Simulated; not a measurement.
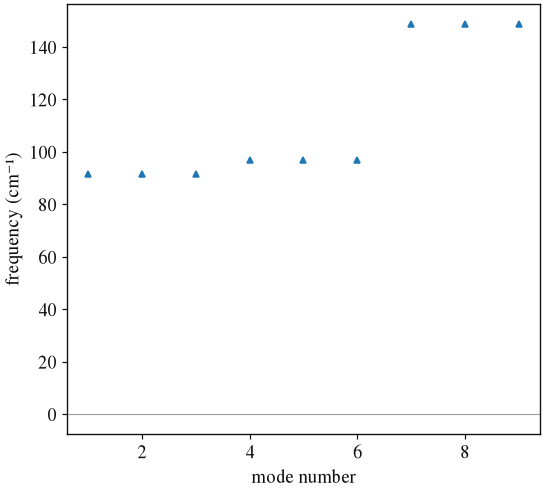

Plotted: zone-centre optical phonon frequencies (the three acoustic modes are left out).

Computed with an electronic-structure code: harmonic phonon frequencies at the zone centre with atoms at rest in the given cell, without the long-range term of polar modes, the three translations left out, imaginary frequencies are negative; plane waves with PAW datasets, Γ-centred k mesh. Level: PBEsol, no spin polarisation.

### For which of these solids was it computed?
A. YPt₃, Pm-3m (No. 221), 16.4 Å³/atom
B. VH₂, Fm-3m (No. 225), 6.0 Å³/atom
C. InAg₃, Pm-3m (No. 221), 18.1 Å³/atom

C, InAg₃: modes from 91.7 to 148.9 cm⁻¹. The others give: VH₂, modes from 1200.4 to 1379.5 cm⁻¹; YPt₃, modes from 129.4 to 211.7 cm⁻¹.

For InAg₃, limits of the calculation: metal sensitive to the k mesh.

For VH₂, limits of the calculation: metal sensitive to the k mesh.

For YPt₃, limits of the calculation: metal sensitive to the k mesh.

Time and hardware: 3 timed runs behind this (PBEsol phonon) needed 24 s to 5.2 min of wall time each, on one thread of Arm Neoverse V1 or Arm Neoverse V2. The hosts were shared, and the program was a development build.
